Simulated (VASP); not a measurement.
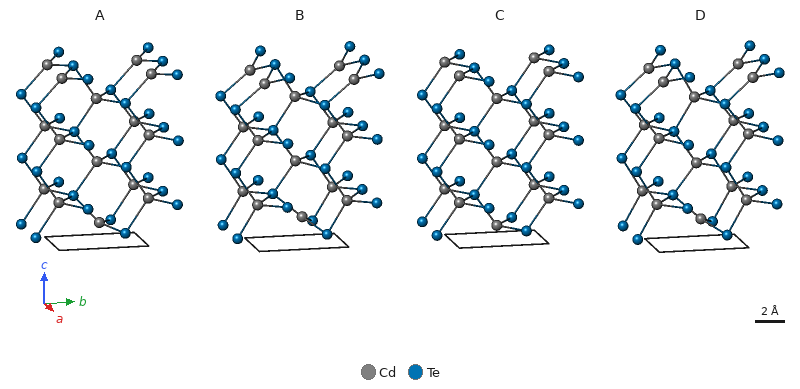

4 geometries from one relaxation of a slab of composition CdTe, in shuffled order. Style: ball-and-stick. Shown: the cell of the calculation, outlined in the plane, without the vacuum, slightly off an axis.

The run lets the atoms move in a fixed cell.

All numbers below come from Kohn-Sham DFT of a periodic cell, PBEsol, VASP PAW PBE potentials, recommended in VASP 6.6.1. Set-up: plane-wave cutoff 520 eV; k-point mesh 6 × 4 × 1; occupations gaussian; smearing width 0.03 eV; no spin polarisation.

> Order the frames from highest to lowest energy.

C, A, D, B. They are steps 0, 3, 5, 17, at +0.907 eV per cell of the calculation, +0.452 eV per cell of the calculation, +73.6 meV per cell of the calculation relative to the last. The energy falls by 0.907 eV per cell of the calculation in 17 geometry steps. The largest force component goes from 0.75 to 0.018 eV/Å. The largest moves relative to the layer's centre, 0.71 Å, are those of Cd atoms. Largest moves by element: Cd 0.71 Å, Te 0.25 Å. The lattice vectors keep their values. Among the contacts that change: Cd–Te 2.813 → 2.764 Å, Cd–Te 2.813 → 2.854 Å, Cd–Te 2.813 → 2.787 Å, Cd–Te 2.813 → 2.826 Å. Bond angles that change, for instance: Cd–Te–Cd 109.5° → 88.9°, Cd–Te–Cd 109.5° → 94.3°, Te–Cd–Te 109.5° → 123.6°.

The PBEsol relaxation behind this (12 atoms in its input) took 28 min of wall time on 4 MPI ranks of Intel Xeon 6975P-C (Granite Rapids). Launch command: `mpirun -np 4 vasp_std > vasp.out`. The host was shared with other jobs, which can slow a run.
